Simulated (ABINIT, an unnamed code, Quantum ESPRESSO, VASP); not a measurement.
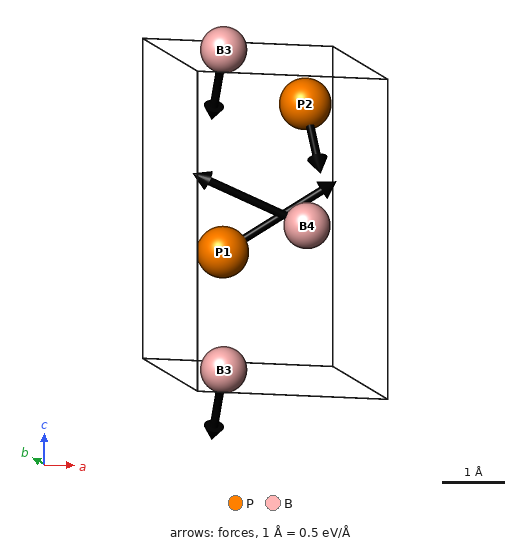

BP (4 atoms) with its atoms moved off their places at random, by some hundredths of an ångström. The arrows are the forces from VASP (PBE potentials, release 64 P, B). The parent cell is a structure listed in the Materials Project. It needn't be the stable form of this composition.

```
P B
1.0
     3.18832    0.00000    0.00000
    -1.59416    2.76116    0.00000
     0.00000    0.00000    5.29007
P B
2 2
Direct
  0.32402 0.66272 0.37485
  0.66348 0.33702 0.88026
  0.32937 0.66550 0.00732
  0.67189 0.33447 0.50038
```

The same cell was run in four programs or potential sets. Alike in all runs: functional PBE; k mesh 10 × 10 × 5 on the run's cell of 4 atoms; occupations fermi-dirac, width 0.05 eV; no spin polarisation; no spin-orbit coupling. The table gives the size of the force on each atom, with the net force on the cell removed.

| program | force on P1 (eV/Å) | force on P2 (eV/Å) | force on B3 (eV/Å) | force on B4 (eV/Å) |
| --- | --- | --- | --- | --- |
| VASP (PBE potentials, release 64 P, B) | 0.892 | 0.454 | 0.534 | 0.857 |
| ABINIT (JTH PAW PBE v2.0) | ? | ? | ? | ? |
| unnamed-code LAPW (all-electron) | 0.894 | 0.456 | 0.535 | 0.860 |
| Quantum ESPRESSO (SSSP 1.3 efficiency) | 0.896 | 0.457 | 0.535 | 0.862 |

Q: What does ABINIT (JTH PAW PBE v2.0) give?

A: 0.897 eV/Å on P1, 0.459 eV/Å on P2, 0.536 eV/Å on B3 and 0.865 eV/Å on B4. The medians of the other rows are 0.894, 0.456, 0.535, 0.860 eV/Å.

Q: How well do the programs agree?

A: The force on P1, the largest, spans 0.892 to 0.897 eV/Å. Against the median force vectors, the rows deviate by 0.002 eV/Å rms as a rule and by 0.003 eV/Å at most. With one functional throughout, the spread comes from potentials, basis sets and numerical settings. Deviations count direction as well as size.

Time and hardware:

|  | VASP | ABINIT | unnamed code | Quantum ESPRESSO |
| --- | --- | --- | --- | --- |
| wall time | – | – | 18 s | – |
| run on | 1 core | 1 thread | 2 threads | 1 thread |
| processor | Intel Xeon Platinum 8488C (Sapphire Rapids) | Arm Neoverse V2 | AMD EPYC 9B45 (Zen 5) | Arm Neoverse V1 |
| launch command | `mpirun -np 1 vasp_std > vasp.out` | `abinit run.abi > log 2>&1` | `dft run input.yaml --threads 2 --pin off --max-ram 6144MiB --backend cpu --events-out ev --progress --plain --runs-dir out` | `OMP_NUM_THREADS=1 pw.x -in pw.in > pw.out` |

Each run was timed once on a shared host, so it is rough. A run may also have computed things that aren't shown. The unnamed code was a development build. Quantum ESPRESSO was version 7.5.
